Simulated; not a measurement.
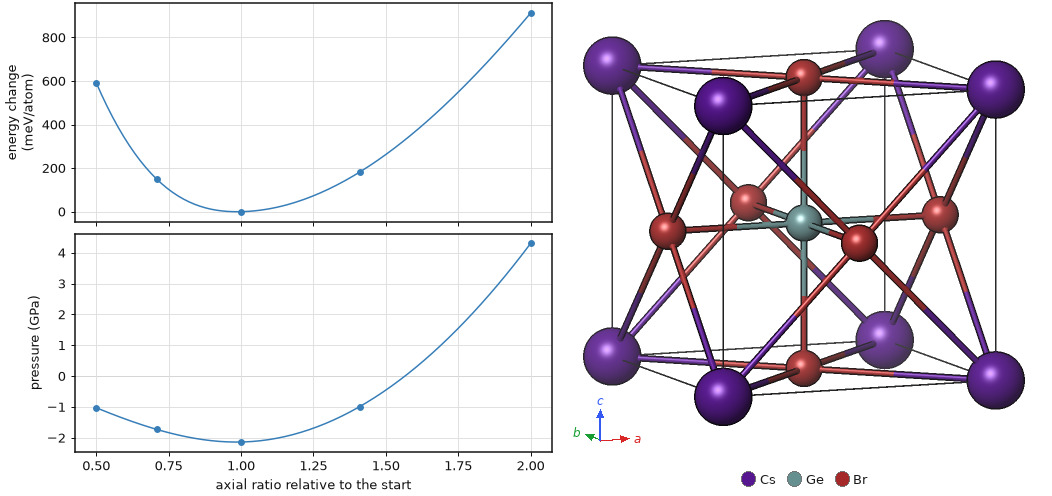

How it was computed, with an electronic-structure code: deformation of a crystal at fixed volume, lengths along the axis scaled against those across it, fractional coordinates fixed, by plane-wave density functional theory with PAW datasets, free energies less that of the undisturbed cell, pressure positive in compression; scalar-relativistic. Level: LDA, no spin polarisation.

wave cutoff 420 eV; k mesh 8×8×8; occupations Gaussian; smearing width 0.05 eV; k shift (0, 0, 0) (mesh steps); start as given; path trigonal; axis direction (0.5774, 0.5774, 0.5774) (Cartesian unit vector).

Structure:
```yaml
crystal:
  lattice:
    - [5.53333, 0.00000, 0.00000]
    - [0.00000, 5.53333, 0.00000]
    - [0.00000, 0.00000, 5.53333]
  atoms:
    - { symbol: Cs, position: [0.00000, 0.00000, 0.00000] }
    - { symbol: Ge, position: [0.50000, 0.50000, 0.50000] }
    - { symbol: Br, position: [0.50000, 0.50000, 0.00000] }
    - { symbol: Br, position: [0.50000, 0.00000, 0.50000] }
    - { symbol: Br, position: [0.00000, 0.50000, 0.50000] }
```

Caption: Energy change and pressure against relative axial ratio for CsGeBr₃, space group Pm-3m (No. 221). The cell is drawn beside the plot.

The energy change is 592 meV/atom at relative axial ratio 0.50 and 912 meV/atom at 2.00; the lowest computed point is at relative axial ratio 1.00 (0 meV/atom), and no other minimum shows among the points. The pressure goes from −1.025 GPa at relative axial ratio 0.50 to 4.301 GPa at 2.00, not monotonically, with a low of −2.136 GPa at 1.00, and changes sign near 1.52.

Note: gap closes along the scan on a mesh chosen for the insulator; reference crystal is not relaxed.

Time and hardware: 5 of the runs behind this (LDA single point; inputs of 5 atoms) needed 7 to 16 s of wall time each (median 12 s), on one thread (processor not recorded). The program was a development build.
